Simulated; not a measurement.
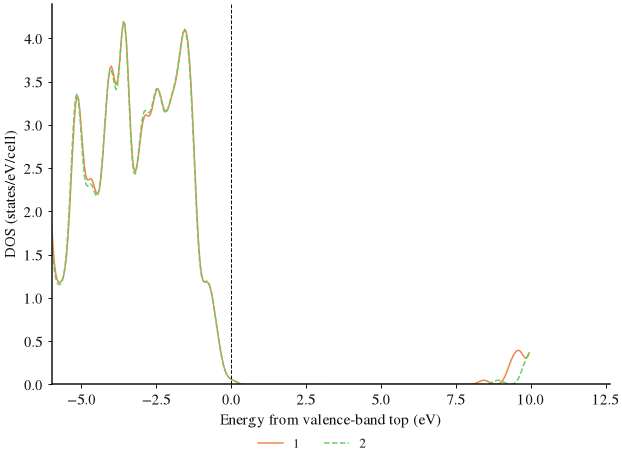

Total densities of states of SiO2, space group P4_2/mnm, 6 atoms in the cell, by two methods on the same cell. The curves are built from the levels of the k mesh with Gaussians 0.4 eV wide, which also blur the band edges. Each is counted from its own valence-band top.

Which curve is which? The methods: dielectric-dependent PBE0 (fraction 1/eps_inf of PBE), PBE0.

Answer. 1 is PBE0; 2 is dielectric-dependent PBE0 (fraction 1/eps_inf of PBE). PBE0 gives a gap of 8.43 eV and dielectric-dependent PBE0 (fraction 1/eps_inf of PBE) gives a gap of 8.91 eV.

Settings. PBE0: DFT, PBE0, plane waves, PAW, no spin polarisation, 4×4×6 k mesh, 420 eV cutoff. dielectric-dependent PBE0 (fraction 1/eps_inf of PBE): DFT, dielectric-dependent PBE0 (fraction 1/eps_inf of PBE), plane waves, PAW, no spin polarisation, 4×4×6 k mesh, 420 eV cutoff.

Timing: of two timed runs behind this (inputs of 6 atoms), the shorter took 1.9 min of wall time and the longer 3 min, on one NVIDIA H100 GPU, with 2 threads of AMD EPYC 7R13 (Zen 3). Among them: PBE0 single point, 1.9 min. The hosts were shared with other jobs. The program was a development build.
